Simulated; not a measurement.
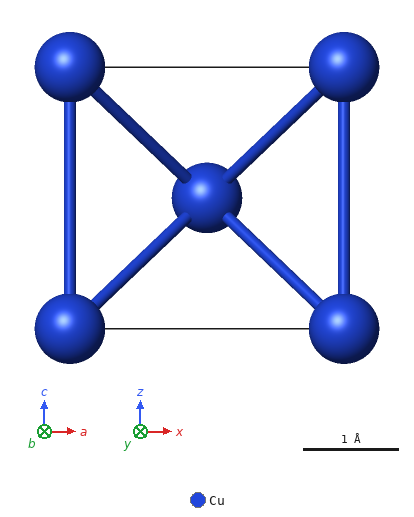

Energy scan for crystalline Cu (I4/mmm), in which the cell is strained equally along x and y and separately along z, with the atoms kept at their fractional coordinates. x, y and z are the Cartesian axes of the input. The picture shows the reference cell. A ball-and-stick model of the conventional cell (2 times the calculation's cell), seen along the b axis. Lengths and directions refer to the drawn axes.

Theory: DFT PBEsol, scalar-relativistic, plane waves, PAW. (plane-wave cutoff 420 eV; k-point mesh 24 × 24 × 24; occupations gaussian; smearing width 0.15 eV; no spin polarisation). Energies (free energies at the smearing named) are counted from the cell as listed in its source, which wasn't relaxed.

```
CELL_PARAMETERS angstrom
-1.44279 1.44279 1.37608
1.44279 -1.44279 1.37608
1.44279 1.44279 -1.37608
ATOMIC_POSITIONS crystal
Cu 0.00000 0.00000 0.00000
```

Give the energy at each point on a grid with rows −0.030, −0.015, 0.000, 0.015, 0.030 and columns −0.030, −0.015, 0.000, 0.015, 0.030 (strain along x and y; strain along z).

Answer. Rows: strain along x and y; columns: strain along z; values in meV/atom.

```
        −0.030  −0.015  0.000  0.015  0.030
−0.030    43.0    27.8   16.3    8.0    2.6
−0.015    16.4     7.7    2.3   −0.1    0.1
 0.000     2.7    −0.2    0.0    2.9    8.1
 0.015     0.4     2.7    7.8   15.5   25.2
 0.030     8.1    15.0   24.5   36.3   50.1
```

In pairs of (strain along x and y; strain along z): the lowest computed point lies at (0.000, −0.015) (−0.2 meV/atom), the highest at (0.030, 0.030) (50.1 meV/atom). The valley is tilted: raising the in-plane strain is made harder by raising the strain along z. Over the ranges scanned the energy rises more along the first axis, the in-plane strain. The pressure runs from −12.6 GPa at (0.030, 0.030) to 16.8 GPa at (−0.030, −0.030).

As a map, interpolated between the computed points (dots):

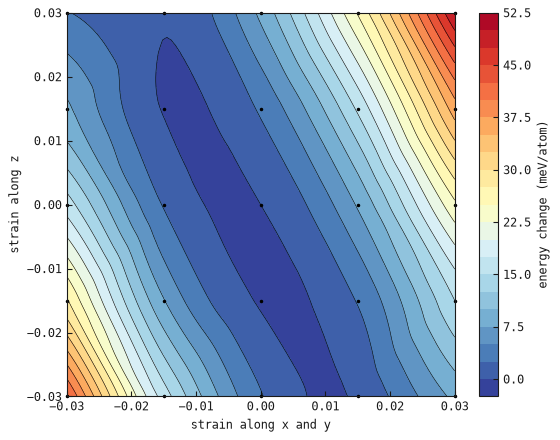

Cost: 25 of the runs behind this (PBEsol single point) took 14 to 30 s of wall time each (median 21 s), on one thread of Arm Neoverse V1 or Intel Xeon at 2.5 GHz (Skylake/Cascade Lake). Launch command: `dft run input.yaml --threads 1 --pin off --max-ram 2560MiB --backend cpu --events-out ev --progress --plain --runs-dir out`. The hosts were shared with other jobs. The program was a development build.
